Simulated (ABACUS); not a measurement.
# CsI: 7 runs along one coordinate

System: CsI (Pm-3m, 2 atoms in the cell).
Method: Kohn-Sham DFT of a periodic cell, PBE, PseudoDojo NC SR 0.4.1 PBE standard, no spin polarisation (ABACUS 3.10.1).

The 7 runs differ only in the geometry, by an even scaling of the cell at fixed fractional positions. The structure derives from an entry of the Crystallography Open Database.

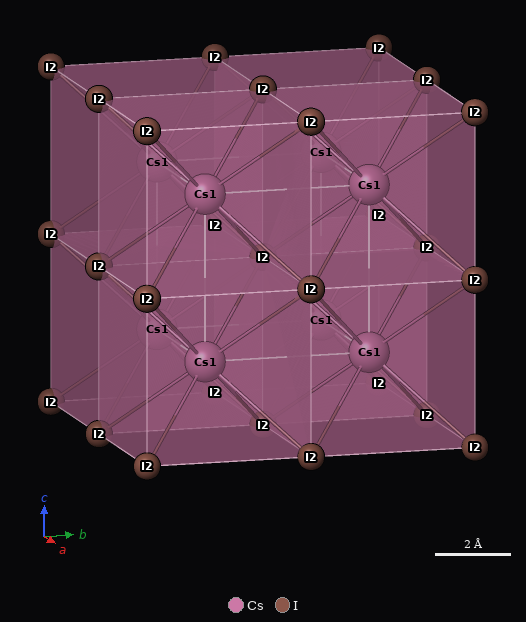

Figure 1. The structure of run 4 (polyhedral view of the cell of the calculation, seen slightly off an axis; polyhedra are completed across the faces of the cell; atoms are numbered from 1 in the order of the input).

**Input file of run 4**
```
INPUT_PARAMETERS
suffix              CsI
calculation         scf
basis_type          lcao
pseudo_dir          ./
orbital_dir         ./
symmetry            1
dft_functional      pbe
ecutwfc             100
pseudo_rcut         10
nspin               1
nbands              12
ks_solver           genelpa
smearing_method     fd
smearing_sigma      0.00367493
scf_thr             1e-07
scf_nmax            100
mixing_type         broyden
mixing_beta         0.7
cal_force           1
cal_stress          1
out_mul             1
```

**File STRU of run 4**
```
ATOMIC_SPECIES
Cs 132.9055 Cs.upf
I 126.9045 I.upf

NUMERICAL_ORBITAL
Cs_confined-atom_10au_3s2p2d.orb
I_confined-atom_8au_2s2p1d.orb

LATTICE_CONSTANT
1.8897261246

LATTICE_VECTORS
4.5667000000 0.0000000000 0.0000000000
0.0000000000 4.5667000000 0.0000000000
0.0000000000 0.0000000000 4.5667000000

ATOMIC_POSITIONS
Direct

Cs
0.0
1
0.0000000000 0.0000000000 0.0000000000 1 1 1

I
0.0
1
0.5000000000 0.5000000000 0.5000000000 1 1 1
```

**File KPT of run 4**
```
K_POINTS
0
Gamma
6 6 6 0 0 0
```

Command:
```bash
OMP_NUM_THREADS=1 mpirun -np 4 abacus > log
```

Lattice vectors (Å) and fractional positions of run 4:
```
   4.566700    0.000000    0.000000
   0.000000    4.566700    0.000000
   0.000000    0.000000    4.566700
Cs  0.000000  0.000000  0.000000
I   0.500000  0.500000  0.500000
```

Run 3 differs from it as follows:
```diff
-4.5667000000 0.0000000000 0.0000000000
-0.0000000000 4.5667000000 0.0000000000
-0.0000000000 0.0000000000 4.5667000000
+4.5360500832 0.0000000000 0.0000000000
+0.0000000000 4.5360500832 0.0000000000
+0.0000000000 0.0000000000 4.5360500832
```

**Results, with one run withheld**

| run | volume per atom (Å³) | free energy per atom, from the lowest run given (meV) | pressure (GPa) | gap on the mesh (eV) |
| --- | --- | --- | --- | --- |
| 1 | 44.762 | 34.30 | 1.99 | 4.07 |
| 2 | 45.714 | 23.72 | 1.58 | 4.05 |
| 3 | 46.666 | ? | ? | ? |
| 4 | 47.619 | 9.05 | 0.91 | 3.91 |
| 5 | 48.571 | 4.50 | 0.63 | 3.85 |
| 6 | 49.523 | 1.54 | 0.37 | 3.79 |
| 7 | 50.476 | 0.00 | 0.15 | 3.73 |

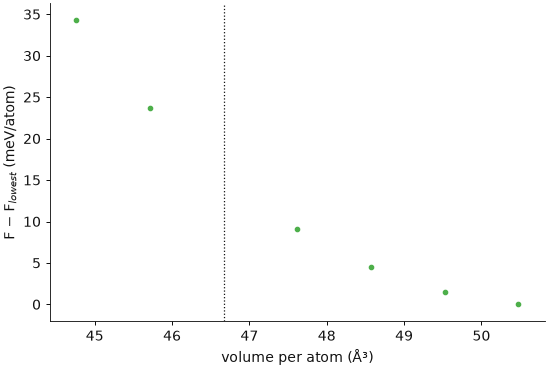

Figure 2. Free energy per atom of the runs given; the dotted line marks run 3.

Fit the runs given and predict run 3.

A cubic polynomial in V^(−2/3) (the Birch–Murnaghan form), fitted to the 6 runs given, misses them by under 0.01 meV per atom. With x = V^(−2/3) − 0.07602 Å⁻², it reads F = 8.5409 + 5178.5 x + 7.7591e+05 x² + 5.5339e+06 x³ (meV per atom). At run 3 it gives 15.39 meV per atom, and the run itself gives 15.38. The slope of the fit gives a pressure −dF/dV of 1.23 GPa there, and the run prints 1.23 GPa. The fit has no minimum inside this range. The gap on the mesh goes, without turning, from 4.07 eV in run 1 to 3.73 eV in run 7; run 3 has 3.98 eV. These are gaps of this functional on this mesh, which can miss the band edges; they aren't the measured gap.

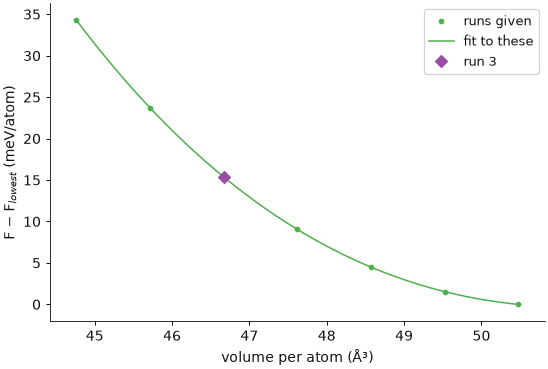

Figure 3. The fit and the withheld run.

**Some lines of the output (run 3)**
```
[...]
 E_Fermi        0.3401095686         4.6274280767
 E_Fermi        0.3222993416         4.3851075070
 E_Fermi        0.4517015963         6.1457155050
 E_Fermi        0.4506545337         6.1314694880
 E_Fermi        0.4506626997         6.1315805916
 E_Fermi        0.4506348206         6.1312012775
 E_Fermi        0.4506344650         6.1311964393
 E_Fermi        0.4506340903         6.1311913406
 E_KS(sigma->0) -72.8489282216       -991.1605170062
 E_Fermi        0.4506340575         6.1311908954
 final etot is -991.16051701 eV
 EFERMI = 6.1311908954 eV
 TOTAL-PRESSURE: 12.280892 KBAR
 !FINAL_ETOT_IS -991.1605170061770878 eV
```

Notes: Points of doubt noted for this run: home made orbitals.

Wall time of the runs with 2 atoms in the input: PBE equation of state (6 runs), 6.1 to 7.3 s each; PBE single point, 7 s. They ran on 4 MPI ranks of AMD EPYC 7B13 (Zen 3). The times give a sense of scale, and aren't a controlled comparison. The hosts were shared, so the times are rough.
